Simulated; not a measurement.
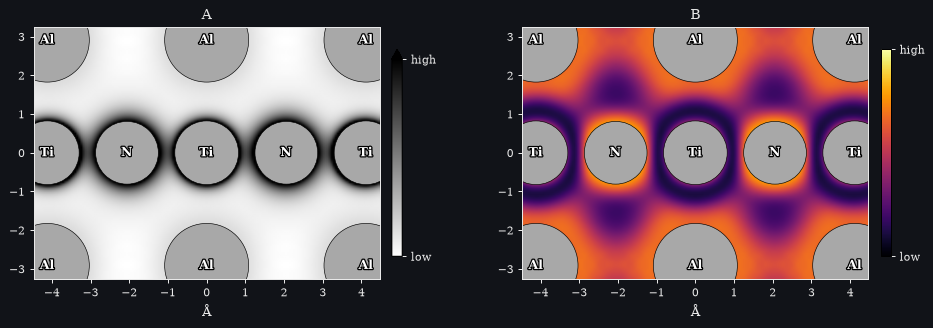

Ti₃AlN: 2 fields on the (011) plane of the conventional cell, with unlabelled colour scales. Grey discs cover the atomic cores.

Space group Pm-3m; a structure from a database of computed crystals, not necessarily the ambient phase; computed without spin polarisation.

Level of theory: DFT PBE, scalar-relativistic, plane waves, PAW.

The panels show electron localisation function and valence pseudo-density in some order. Assign them.

Answer. Panel A: valence pseudo-density. Panel B: electron localisation function. From the grid: Ti–N (2.06 Å): ρ is about 0.56 e/Å³ halfway; the ELF peaks at about 0.80 in the valence shell of N, 0.6 Å from its nucleus, and is about 0.15 at the midpoint; no shared electron pair shows on this line. Ti–Al (2.91 Å): ρ is about 0.19 e/Å³ halfway; the ELF is about 0.40 at the midpoint.

A run of the PBE single point behind this (5 atoms in its input) took 11 s of wall time on one thread of Intel Xeon Platinum 8259CL (Skylake/Cascade Lake), with a peak memory of 0.46 GiB. The host was shared with other jobs. The program was a development build.
